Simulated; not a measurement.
Start from this file.

```
W Se
1.0
     3.40390    0.00000    0.00000
    -1.70195    2.94786    0.00000
     0.00000    0.00000   23.84731
W Se
3 6
Cartesian
  0.0000 0.0000 0.0053
  1.7019 0.9826 7.9544
  0.0000 1.9652 15.9035
  0.0000 1.9652 6.2846
  1.7019 0.9826 1.6751
  0.0000 0.0000 14.2337
  0.0000 1.9652 9.6242
  1.7019 0.9826 22.1828
  0.0000 0.0000 17.5733
```

### What would you see if this were drawn?

The structure is one of WSe2. Space group R3m (No. 160), lattice rhombohedral (trigonal R). The cell comprises 3 formula units: 3 W, 6 Se. Each W has six Se in a trigonal prismatic arrangement at 2.58 Å. Each Se has three W in a trigonal pyramidal arrangement at 2.58 Å. Some metal-metal contacts may not be counted. The contacts within bonding distance build WSe2 layers parallel to (001).

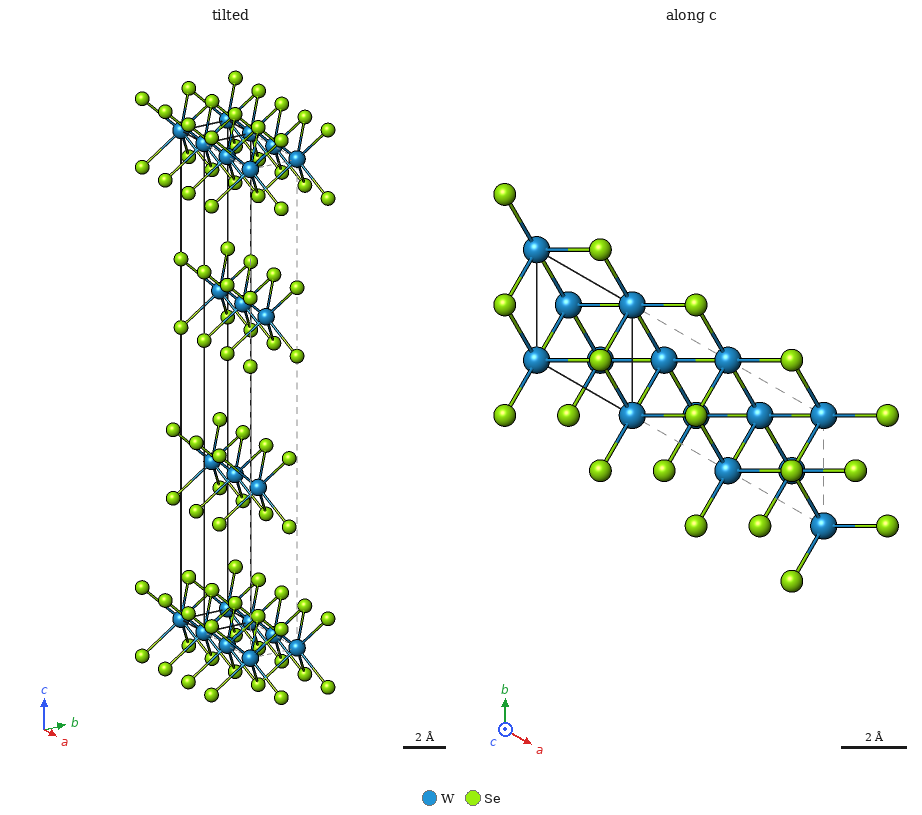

Drawn in the ball-and-stick manner and seen slightly off an axis and along the c axis. A 3×1×1 array of cells is drawn; the conventional unit cell has the solid edges. A few atoms beyond the faces are included. Colours: tungsten blue, selenium green.

The structure was taken from a structure listed in the Materials Project, with elements exchanged, so it need not be a known form of the compound. Earlier steps of the study may have refined or changed the cell and positions. It was set up as input for a calculation with the program.

Cost: the PBE cell relaxation behind this (3 atoms in its input) was stopped at its time limit after 86 s of wall time on one thread of Intel Xeon 6975P-C (Granite Rapids), with a peak memory of 0.66 GiB. The command was `dft run input.yaml --threads 1 --pin off --max-ram 2560MiB --backend cpu --events-out ev --progress --plain --runs-dir out`. The host was shared, and the program was a development build.
